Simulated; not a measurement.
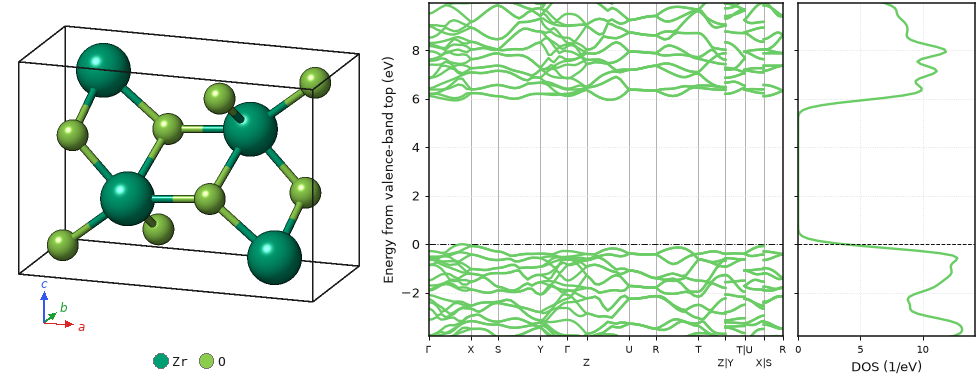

Band structure and density of states, beside the structure. Energies are counted from the top of the valence band. The DOS curve is built from the levels of the k mesh with Gaussians 0.55 eV wide, which also blur the band edges; ripples of that width can come from the mesh.

Input of the run:

```yaml
crystal:
  lattice:
    - [7.66609213, 0.0, 0.0]
    - [0.0, 3.44778885, 0.0]
    - [0.0, 0.0, 5.42584038]
  atoms:
    - { symbol: Zr, position: [0.1695677, 0.75, 0.85604599] }
    - { symbol: Zr, position: [0.6695677, 0.75, 0.64395401] }
    - { symbol: Zr, position: [0.3304323, 0.25, 0.35604599] }
    - { symbol: Zr, position: [0.8304323, 0.25, 0.14395401] }
    - { symbol: O, position: [0.89001977, 0.75, 0.89155425] }
    - { symbol: O, position: [0.64336367, 0.25, 0.86905084] }
    - { symbol: O, position: [0.14336367, 0.25, 0.63094916] }
    - { symbol: O, position: [0.39001977, 0.75, 0.60844575] }
    - { symbol: O, position: [0.60998023, 0.25, 0.39155425] }
    - { symbol: O, position: [0.85663633, 0.75, 0.36905084] }
    - { symbol: O, position: [0.35663633, 0.75, 0.13094916] }
    - { symbol: O, position: [0.10998023, 0.25, 0.10844575] }
hamiltonian:
  xc: r2scan
  pseudopotentials: { kind: paw }
  hubbard: { sites: [{ species: Zr, l: d, u_eff: 6.2 }] }
kpoints:
  mp_grid: { grid: [4, 8, 5] }
  band_path:
    path:
      - [[0.0, 0.0, 0.0], [0.0, 0.5, 0.0], [0.0, 0.5, 0.5], [0.0, 0.0, 0.5], [0.0, 0.0, 0.0], [0.5, 0.0, 0.0], [0.5, 0.5, 0.0], [0.5, 0.5, 0.5], [0.5, 0.0, 0.5], [0.5, 0.0, 0.0]]
      - [[0.0, 0.0, 0.5], [0.5, 0.0, 0.5]]
      - [[0.5, 0.5, 0.0], [0.0, 0.5, 0.0]]
      - [[0.0, 0.5, 0.5], [0.5, 0.5, 0.5]]
    npoints: 10
scf:
  occupations: { method: fermi_dirac, width: 0.05 }
  n_extra_bands: 30
output:
  forces: true
  stress: true
  eigenvalues: true
  fatbands: false
```

System: ZrO₂, space group Pnma, 12 atoms in the cell.

Computed with an electronic-structure code: r2SCAN, Zr d U = 6.2 eV, built-in PAW, no spin polarisation, no spin-orbit coupling, 4×8×5 k mesh, 500 eV cutoff.

Is there a gap? Give its size, its kind and where the band edges lie.

Answer. The material is gapped. The gap along this path is 5.93 eV, from the valence-band top between Γ and X to the conduction-band bottom between Γ and X; the smallest direct gap, between Γ and X, is only slightly larger at 5.96 eV. At X the top valence band lies only 0.08 eV lower.

How much do the top valence band and the lowest conduction band disperse along the path?

Answer. The top valence band spans 0.5 eV and the lowest conduction band 0.5 eV.

The PAW data sets were made with another functional. The cell is at 8 GPa in this functional. The usual form of ZrO2 is monoclinic. In reduced coordinates of the cell that was run, X is (0, 0.5, 0), S is (0, 0.5, 0.5), Y is (0, 0, 0.5), Z is (0.5, 0, 0), U is (0.5, 0.5, 0), R is (0.5, 0.5, 0.5) and T is (0.5, 0, 0.5).

Timing: the r2SCAN+U band structure behind this (12 atoms in its input) took 37 s of wall time on 4 threads of Arm Neoverse V2, with a peak memory of 2 GiB. Command: `dft run input.yaml --threads 4 --pin off --max-ram 11264MiB --backend cpu --events-out ev --progress --plain --runs-dir out`. The host was shared with other jobs. The program was a development build.
